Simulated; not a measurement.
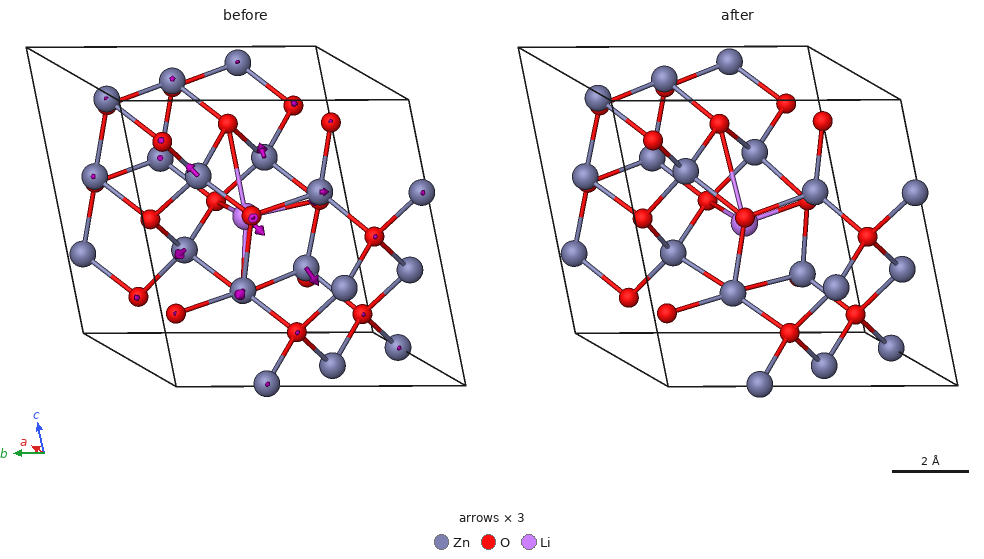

The structure of a defect cell of composition LiZn18O18 before (left) and after (right) a relaxation, at one scale. The purple arrows give the displacements, magnified 3 times.

Style: ball-and-stick. Shown: the cell of the calculation (origin shifted), from a free direction.

Atoms near the defect were shaken at random by about 0.05 Å in each direction, so part of the fall in energy undoes that.

Method: DFT PBE, scalar-relativistic, plane waves, PAW. (plane-wave cutoff 420 eV; k-point mesh 2 × 2 × 2; occupations gaussian; smearing width 0.02 eV; mesh shifted by (0.5, 0.5, 0.5); collinear spin; atoms relaxed in a fixed cell; force threshold 0.03 eV/Å; at most 40 steps)

Question: What changed between the two?

Answer: After 4 geometry steps the energy has fallen by 1.375 eV per cell of the calculation. Largest force component: 2.1 eV/Å at the start, 0.0055 eV/Å at the end. The Li atom moves most: 0.28 Å along [−2 −1 −2]. Largest moves by element: Li 0.28 Å, Zn 0.21 Å, O 0.14 Å. The cell stays as it was. Among the contacts that change: Li–Zn 2.129 → 2.461 Å, Li–Zn 2.162 → 2.461 Å, Li–O 2.157 → 1.914 Å, Li–Zn 2.221 → 2.461 Å. Among the angles between lasting bonds that change: O–Zn–O 112.4° → 98.4°, Zn–O–Li 62.1° → 75.8°, Zn–O–Li 62.7° → 75.8°. The run took 2.9 min on 8 threads of Arm Neoverse V1 (shared host), peak memory 3.4 GiB.

Limits of the set-up: the k-point mesh is coarse for a cell with partly filled bands; the periodic images lie only 7.8 Å apart, so the values are limited by the cell's size.
